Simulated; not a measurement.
Consider this structure.

```
Hf S
1.0
     3.31287    0.00000    0.00000
    -1.65643    2.86903    0.00000
     0.00000    0.00000   11.60615
Hf S
4 2
Direct
  0.66667 0.33333 0.89883
  0.33333 0.66667 0.39883
  0.66667 0.33333 0.60117
  0.33333 0.66667 0.10117
  0.00000 0.00000 0.75000
  0.00000 0.00000 0.25000
```

**Before looking at a picture, describe the arrangement of atoms.**

Its composition is Hf2S. The atoms follow space group P6_3/mmc (No. 194); the Bravais lattice is primitive hexagonal. With Z = 2, the cell contains 4 Hf, 2 S. Hf is coordinated by three Hf and three S (3.03 Å to Hf, 2.58 Å to S). About every S there are six Hf in a trigonal prismatic arrangement at 2.58 Å. Some metal-metal contacts may not be counted. The bonds build a three-dimensional framework.

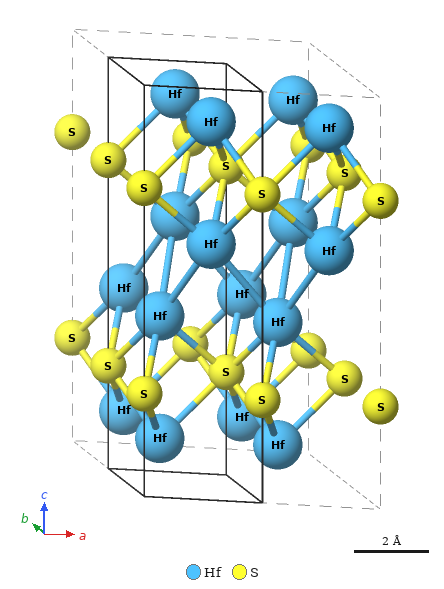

We look at a ball-and-stick model of the crystal slightly off an axis. One conventional unit cell is drawn solid; the view covers 2×2×1 cells. Colours: hafnium blue, sulfur yellow.

The initial geometry was a structure listed in the Materials Project. What is shown is the relaxed result from DFT LDA, scalar-relativistic, plane waves, PAW.

A run of the LDA cell relaxation behind this (6 atoms in its input) took 1.8 min (wall time) on 2 threads of Intel Xeon Platinum 8259CL (Skylake/Cascade Lake), with a peak memory of 0.71 GiB. Launch command: `dft run input.yaml --threads 2 --pin off --max-ram 7168MiB --backend cpu --events-out ev --progress --plain --runs-dir out`. The host was shared with other jobs. The program was a development build.
